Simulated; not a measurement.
**SiO₂: density, localisation and related maps**

```yaml
crystal:
  lattice:
    - [4.18500, 0.00000, 0.00000]
    - [0.00000, 4.18500, 0.00000]
    - [0.00000, 0.00000, 2.66877]
  atoms:
    - { symbol: Si, position: [0.00000, 0.00000, 0.00000] }
    - { symbol: Si, position: [0.50000, 0.50000, 0.50000] }
    - { symbol: O, position: [0.80610, 0.19390, 0.50000] }
    - { symbol: O, position: [0.30610, 0.30610, 0.00000] }
    - { symbol: O, position: [0.19390, 0.80610, 0.50000] }
    - { symbol: O, position: [0.69390, 0.69390, 0.00000] }
```

Space group P4₂/mnm; a cell that goes back to a database of computed crystals (as listed there, or changed since), not necessarily the ambient phase.

Theory: Kohn-Sham DFT of a periodic cell, r2SCAN, built-in PAW.

Core electrons are frozen (PAW), and the valence fields are smoothed inside the atomic spheres.

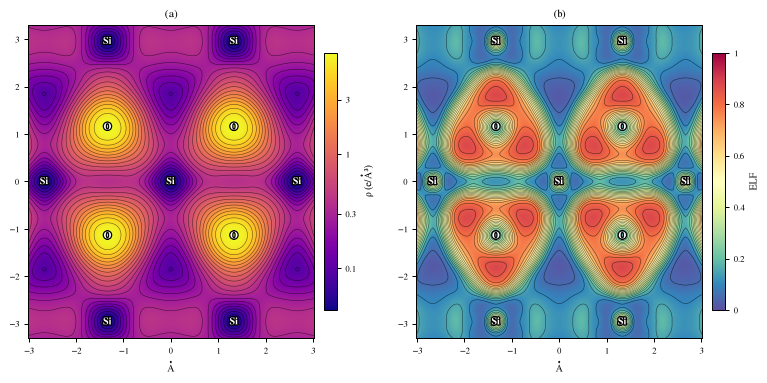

Figure 1. (a) valence pseudo-density; (b) electron localisation function on the (110) plane of the conventional cell.

Interpret the plot.

Answer. The section cuts through Si and O sites. Si–O (1.76 Å): ρ is about 0.97 e/Å³ halfway; the ELF peaks at about 0.85 between the atoms. Si–O (1.81 Å): ρ at the midpoint is about 0.84 e/Å³; the ELF peaks at about 0.90 between the atoms. Between the atoms the lowest density in this plane is 0.09 e/Å³.

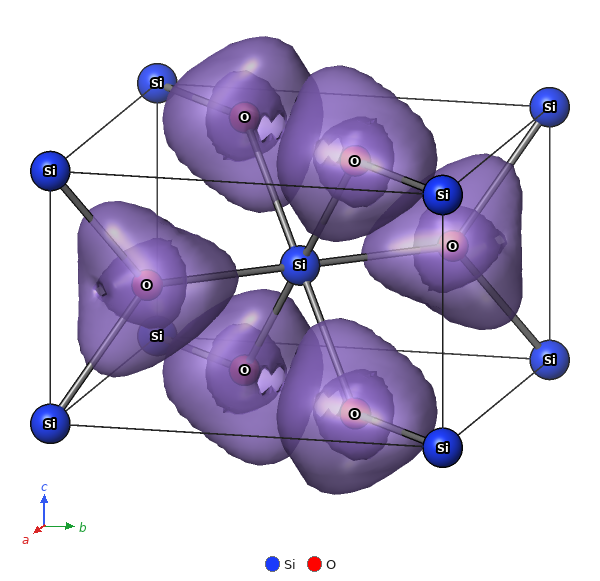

Figure 2. Isosurface of the electron localisation function at 0.75 (purple), seen slightly off an axis. Only the valence region is drawn (cores and ρ < 0.01 e/Å³ removed). Sticks mark near contacts.

Where are the electrons localised?

Answer. The surface consists of four regions on O in which the atom's valence shell and bonds are merged, counted in one cell of 6 atoms. Regions shared between cells count once.

Does the calculation make it a metal, or give it a gap?

Answer. It is gapped, with a Kohn–Sham gap of 6.5 eV at the computed k-points (the band edges may lie off the mesh, which would make the gap smaller).

Time and hardware: the r2SCAN cell relaxation behind this (6 atoms in its input) needed 33 s (wall time) on 2 threads of Arm Neoverse V1, with a peak memory of 0.46 GiB. Command: `dft run input.yaml --threads 2 --pin off --max-ram 5632MiB --backend cpu --events-out ev --progress --plain --runs-dir out`. The host was shared with other jobs. The program was a development build.
